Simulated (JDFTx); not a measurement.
```xyz
2
Lattice="-2.6250 0.0000 -2.6250 -2.6250 2.6250 0.0000 0.0000 2.6250 -2.6250" Properties=species:S:1:pos:R:3 pbc="T T T"
Zr   -2.6249    2.6014   -5.1957
S    -2.6594    2.6158   -2.6387
```

Space group P1; changed on purpose from its base cell (atoms moved at random by about 0.05 A); not relaxed (largest force 0.4 eV/Å).

Theory: JDFTx 1.7.0 (patched build), Kohn-Sham DFT of a periodic cell, PBE, PseudoDojo-SR-PBE-0.5-standard.

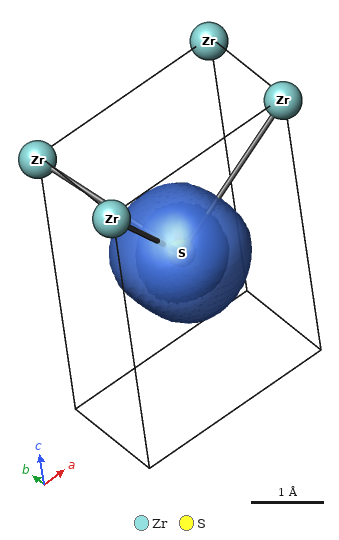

ZrS. Isosurface of the electron localisation function at 0.8 (blue), seen slightly off an axis. Core shells and regions of very low density are left out. Sticks mark near contacts.

In a pseudopotential calculation such maps are meaningful between the atoms, not at the nuclei.

What do the ELF domains correspond to?

The surface consists of one region wrapped around S (its valence shell), counted in one cell of 2 atoms. Any copies at cell faces, edges or corners count once. Profiles from the grid: Zr–S (2.56 Å): the ELF peaks at about 0.85 in the valence shell of S, 0.8 Å from its nucleus, and is about 0.25 at the midpoint: no localised pair shows between them. Zr–S (2.61 Å): the ELF peaks at about 0.85 in the valence shell of S, 0.8 Å from its nucleus, and is about 0.25 at the midpoint: no shared electron pair shows on this line.

Time and hardware: the PBE single point behind this (2 atoms in its input) took 10 min of wall time on one thread of Arm Neoverse V1. The command was `jdftx -c 1 -i ZrS.in -o ZrS.out`. The host was shared, so the time is rough.
